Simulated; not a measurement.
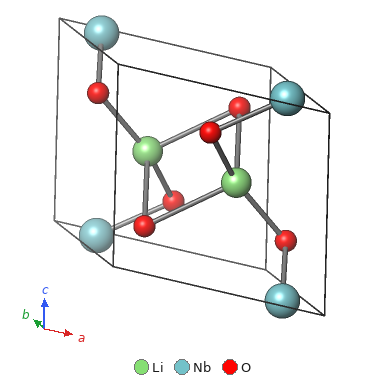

System: LiNbO₃, space group C2/m (No. 12). The picture shows the cell.

Starting cell:
```yaml
crystal:
  lattice:
    - [2.51275, -4.81520, 0.04490]
    - [2.51275, 4.81520, 0.04490]
    - [-1.10487, 0.00000, 4.92806]
  atoms:
    - { symbol: Li, position: [0.33589, 0.66411, 0.50000] }
    - { symbol: Li, position: [0.66411, 0.33589, 0.50000] }
    - { symbol: Nb, position: [0.15610, 0.84390, 0.00000] }
    - { symbol: Nb, position: [0.84390, 0.15610, 0.00000] }
    - { symbol: O, position: [0.80185, 0.80185, 0.79719] }
    - { symbol: O, position: [0.19815, 0.19815, 0.20281] }
    - { symbol: O, position: [0.03640, 0.45210, 0.76357] }
    - { symbol: O, position: [0.54790, 0.96360, 0.23643] }
    - { symbol: O, position: [0.96360, 0.54790, 0.23643] }
    - { symbol: O, position: [0.45210, 0.03640, 0.76357] }
```

Computed with an electronic-structure code: Born effective charges by linear response at the zone centre, in units of the proton charge, Cartesian axes of the given cell; DFT, PBEsol, plane waves, PAW. Level: PBEsol, no spin polarisation.

| setting | value |
| --- | --- |
| periodic directions | 3 |
| potentials | PAW |
| wave cutoff | 420 eV |
| k mesh | 4×4×4 |

Predict the mean Born effective charge of each atom. The cases: Li 1; Li 2; Nb 1; Nb 2; O 1; O 2; O 3; O 4; O 5; O 6.

Nb 1 and Nb 2 share the largest size, 5.75 e, and the charges add up to 0.00 e. Nb 1 and Nb 2 are equally anisotropic; for Nb 1: its diagonal components run from 3.06 to 7.51 e.

```json
{"atom": "Li 1", "mean Born effective charge (e)": "1.26", "Born charge xx (e)": "1.194", "Born charge zz (e)": "1.670"}
{"atom": "Li 2", "mean Born effective charge (e)": "1.26", "Born charge xx (e)": "1.194", "Born charge zz (e)": "1.670"}
{"atom": "Nb 1", "mean Born effective charge (e)": "5.75", "Born charge xx (e)": "6.666", "Born charge zz (e)": "3.059"}
{"atom": "Nb 2", "mean Born effective charge (e)": "5.75", "Born charge xx (e)": "6.666", "Born charge zz (e)": "3.059"}
{"atom": "O 1", "mean Born effective charge (e)": "-2.36", "Born charge xx (e)": "-1.306", "Born charge zz (e)": "-1.323"}
{"atom": "O 2", "mean Born effective charge (e)": "-2.36", "Born charge xx (e)": "-1.306", "Born charge zz (e)": "-1.323"}
{"atom": "O 3", "mean Born effective charge (e)": "-2.32", "Born charge xx (e)": "-3.277", "Born charge zz (e)": "-1.703"}
{"atom": "O 4", "mean Born effective charge (e)": "-2.32", "Born charge xx (e)": "-3.277", "Born charge zz (e)": "-1.703"}
{"atom": "O 5", "mean Born effective charge (e)": "-2.32", "Born charge xx (e)": "-3.277", "Born charge zz (e)": "-1.703"}
{"atom": "O 6", "mean Born effective charge (e)": "-2.32", "Born charge xx (e)": "-3.277", "Born charge zz (e)": "-1.703"}
```

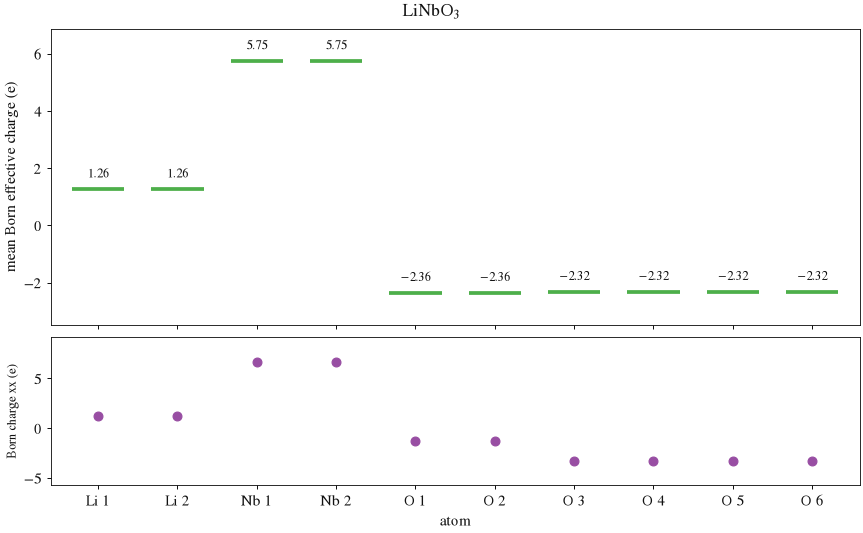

The PBEsol phonon run behind this took 1.8 min on 4 threads of Arm Neoverse V2, with a peak memory of 1.3 GiB. Command: `dft run input.yaml --threads 4 --pin off --max-ram 6451MiB --backend cpu --events-out ev --progress --plain --runs-dir out`. The host was shared with other jobs. The program was a development build.
